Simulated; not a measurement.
Consider CaPd.

Input file:

```
crystal:
  lattice:
    - [3.50568548, 0.0, 0.0]
    - [0.0, 3.50568548, 0.0]
    - [0.0, 0.0, 3.50568548]
  atoms:
    - { symbol: Ca, position: [0.0, 0.0, 0.0] }
    - { symbol: Pd, position: [0.5, 0.5, 0.5] }
basis:
  ecutwfc: 500
kpoints:
  mp_grid: { grid: [10, 10, 10] }
hamiltonian:
  xc: r2scan
scf:
  occupations: { method: gaussian, width: 0.1 }
output:
  forces: true
  stress: true
  eigenvalues: true
  write_density: true
  write_potential: true
  elf: true
  volumetric_format: npy
relax:
  adjacent_minimum: "off"
  f_tol: 0.02
  max_steps: 70
  cell: { stress_tol: 0.1 }
```

Command:

```sh
dft run input.yaml --threads 2 --pin off --max-ram 5120MiB --backend cpu --events-out ev --progress --plain --runs-dir out
```

Below, planes, directions and counts refer to the conventional cell (a = 3.51 Å, b = 3.51 Å, c = 3.51 Å, α = 90.00°, β = 90.00°, γ = 90.00°).

The fields are those of the relaxed geometry.

Space group Pm-3m; a structure from a database of computed crystals, not necessarily the ambient phase.

Level of theory: DFT r2SCAN, scalar-relativistic, plane waves, PAW.

What can the converged valence pseudo-density and electron localisation function tell about the bonding?

Ca–Pd (3.04 Å): ρ is about 0.15 e/Å³ halfway, with its minimum of 0.13 e/Å³ about 1.4 Å from Ca; the ELF is about 0.15 at the midpoint; no localised pair shows between them.

Does the calculation make it a metal, or give it a gap?

It has no gap at the Fermi level in this calculation.

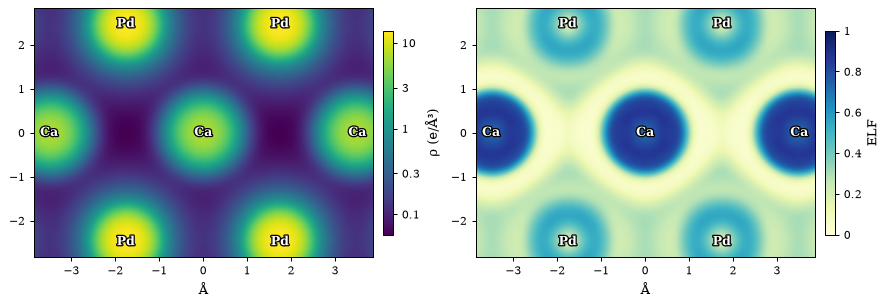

Computed valence pseudo-density and electron localisation function on the (101) plane of the conventional cell, in this order. 

In a PAW calculation such maps are meaningful between the atoms, not at the nuclei.

Run time: the r2SCAN cell relaxation behind this (2 atoms in its input) took 5.6 s of wall time on 2 threads of Intel Xeon Platinum 8488C (Sapphire Rapids), with a peak memory of 0.47 GiB. The host was shared with other jobs. The program was a development build.
